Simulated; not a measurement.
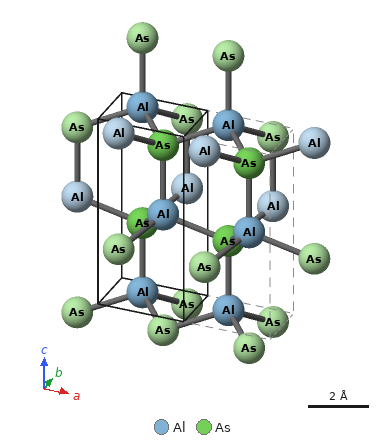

The image is a ball-and-stick drawing of a crystal, viewed slightly off an axis. The picture spans 2×1×1 cells, one conventional unit cell being drawn with solid lines. Bonded atoms from the next cells complete the picture, in fainter colours. Cell: a = 3.854 Å, b = 3.854 Å, c = 6.347 Å, α = 90.00°, β = 90.00°, γ = 120.00°.

The material is AlAs. Its lattice is primitive hexagonal, its space group P6_3mc (No. 186). The structure is of the kind named wurtzite. The cell comprises 2 formula units: 2 Al, 2 As. Al is surrounded by four As in a tetrahedral arrangement at about 2.4 Å. Each As atom has four Al in a tetrahedral arrangement at about 2.4 Å around it. The bonds build a three-dimensional framework.

The structure comes from a structure listed in the Materials Project. It was relaxed with DFT LDA, scalar-relativistic, plane waves, PAW under a constraint or pressure on the cell, so some stress remains.

At this level of theory the cell isn't at rest (compressed, at 8 GPa), so its distances can differ from those at equilibrium, the more so the softer the solid.

The LDA cell relaxation behind this (4 atoms in its input) took 60 s of wall time on one thread of Arm Neoverse V1, with a peak memory of 0.35 GiB. Launch command: `dft run input.yaml --threads 1 --pin off --max-ram 3072MiB --backend cpu --events-out ev --progress --plain --runs-dir out`. The host was shared, and the program was a development build.
